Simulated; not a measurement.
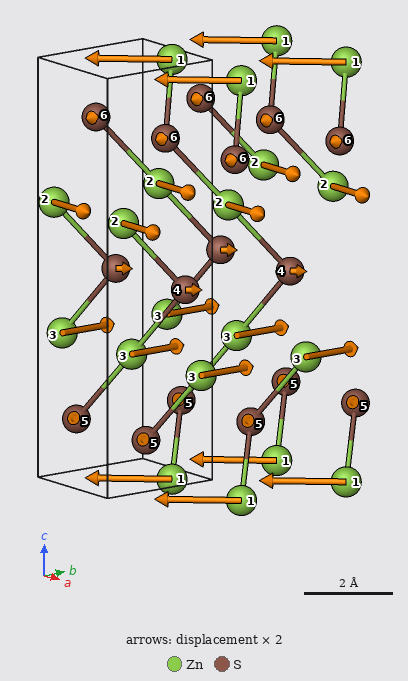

This is a relaxation of crystalline ZnS (a generated structure, set up in P3_221). The starting structure is drawn; orange arrows show the displacements (the part carried along by the change of the cell is left out), 2 times their true length.

The picture is a ball-and-stick view of the cell of the calculation, repeated 2 × 2 × 1 with one cell outlined, seen slightly off an axis.

Case: Hg → Zn, O → S on all its sites, cell and atoms relaxed.

Level of theory: DFT PBE+D3(BJ), scalar-relativistic, plane waves, PAW.

Input
```yaml
crystal:
  lattice:
    - [4.0019754063, 0.0, 0.0]
    - [-2.0009877032, 3.4658123672, 0.0]
    - [0.0, 0.0, 9.6594519293]
  atoms:
    - { symbol: Zn, position: [0.7686386684, 0.7686386684, 0.0] }
    - { symbol: Zn, position: [0.2313613316, 0.0, 0.6666666667] }
    - { symbol: Zn, position: [0.0, 0.2313613316, 0.3333333333] }
    - { symbol: S, position: [0.4465535631, 0.4465535631, 0.5] }
    - { symbol: S, position: [0.5534464369, 0.0, 0.1666666667] }
    - { symbol: S, position: [0.0, 0.5534464369, 0.8333333333] }
basis:
  ecutwfc: 420
kpoints:
  mp_grid: { grid: [12, 12, 4] }
hamiltonian:
  xc: pbe
  dispersion: d3bj
scf:
  occupations: { method: gaussian, width: 0.02 }
output:
  forces: true
  stress: true
  eigenvalues: true
relax:
  adjacent_minimum: "off"
  f_tol: 0.01
  max_steps: 60
  cell: { stress_tol: 0.1 }
```

Run as
```bash
dft run input.yaml --threads 1 --pin off --max-ram 2560MiB --backend cpu --events-out ev --progress --plain --runs-dir out
```

> Which element moves most?

Zinc: up to 1.01 Å, against 0.20 Å for sulfur.

> What happened in the run?

The largest moves relative to the cell, 1.01 Å, are those of Zn1, Zn2 and Zn3. Zn1 goes along [−1 −1 0]. By element the largest moves are Zn 1.01 Å, S 0.20 Å. Cell: a = b 4.002 → 3.748 Å (−6.4 %), c 9.659 → 8.646 Å (−10.5 %). Volume −21.5 %. Some distances before and after: Zn1–S5 3.185 → 2.364 Å, Zn1–S5 (another image) 2.233 → 2.364 Å. New near contacts form: Zn1–S5 (3.19 → 2.36 Å), Zn1–S6 (3.19 → 2.36 Å), Zn2–S4 (3.19 → 2.36 Å), Zn2–S6 (3.19 → 2.36 Å). Bond angles that change, for instance: S5–Zn1–S6 178.3° → 133.3°, Zn1–S5–Zn3 107.3° → 133.3°. The space group (tolerance 0.01 Å) goes from P3_221 (No. 154) to P6_222 (No. 180). After 8 accepted moves (10 points after the start) the energy has fallen by 1.472 eV per cell of the calculation. The largest force component goes from 0.16 to 0.00021 eV/Å. The pressure goes from −4.77 to 0.00 GPa. The SCF was repeated twice at an unchanged geometry on a basis and grid sized afresh for the cell, which shifted the energy by 8.1 meV per cell of the calculation at most.

The PBE+D3(BJ) cell relaxation behind this (6 atoms in its input) took 6.2 min on one thread of Arm Neoverse V1, with a peak memory of 0.53 GiB. The host was shared, so the time is rough. The program was a development build.
